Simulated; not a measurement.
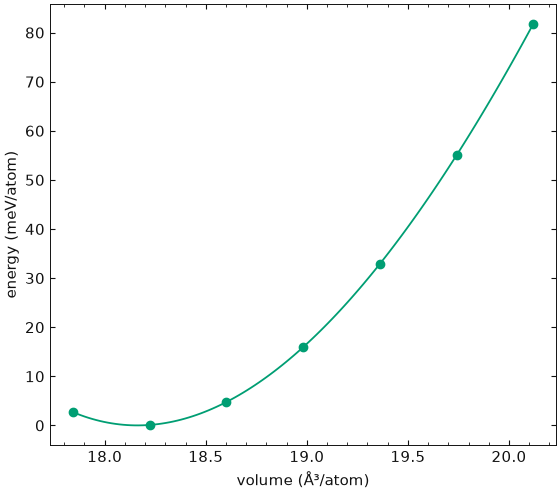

The plot gives the computed energy against volume for MoS₂, space group P-3m1 (No. 164).

Structure:
```
CELL_PARAMETERS angstrom
3.22746 0.00000 0.00000
-1.61373 2.79507 0.00000
0.00000 0.00000 6.31247
ATOMIC_POSITIONS crystal
Mo 0.00000 0.00000 0.50000
S 0.66667 0.33333 0.74468
S 0.33333 0.66667 0.25532
```

How it was computed, with an electronic-structure code: plane-wave DFT, no spin polarisation; energies at scaled volumes of the given cell, shape and fractions fixed, counted from the fit's minimum, third-order Birch-Murnaghan fit. Level: LDA.

- k mesh: 9×9×4
- occupations: Fermi–Dirac
- smearing width: 0.05 eV
- potentials: built-in PAW
- wave cutoff: 420 eV
- density cutoff: 1680 eV

This calculation gives: equilibrium volume 18.16 Å³/atom and bulk modulus 150 GPa.

Now the level changes from LDA to r2SCAN. The second calculation uses wave cutoff 500.0 eV. What happens?

The equilibrium volume rises from 18.16 to 18.98 Å³/atom (+4.5 %) and the bulk modulus falls from 150 to 137 GPa (−8.7 %).

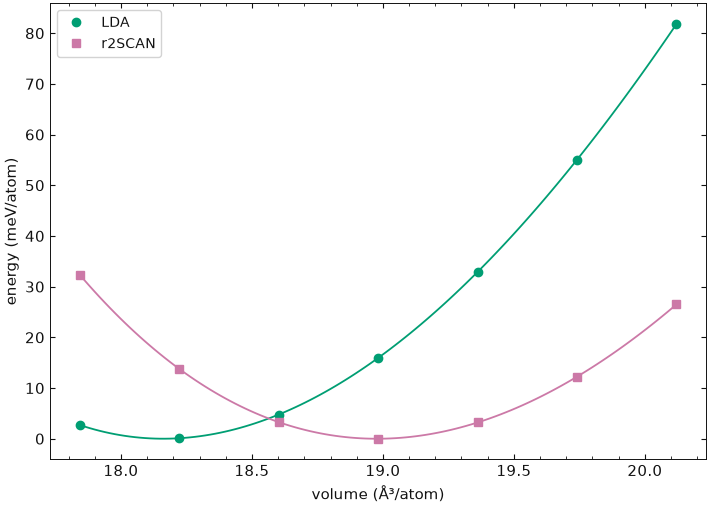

The two results together.

For both, limits of the calculation: the atomic fractions, and in a volume scan the shape, are frozen while scaling, which makes layered, chain and framework solids too stiff.

V0 and the bulk modulus come from third-order Birch–Murnaghan fits.

Wall times with 3 atoms in the input: LDA single point (7 runs), 0.65 to 1 s each; r2SCAN single point (7 runs), 1.4 to 1.9 s each; LDA equation of state, 5.3 s; r2SCAN equation of state, 11 s. They ran on 2 threads of Intel Xeon 6975P-C (Granite Rapids). Each time covers all that its run computed. The hosts were shared, so the times are rough. The program was a development build.
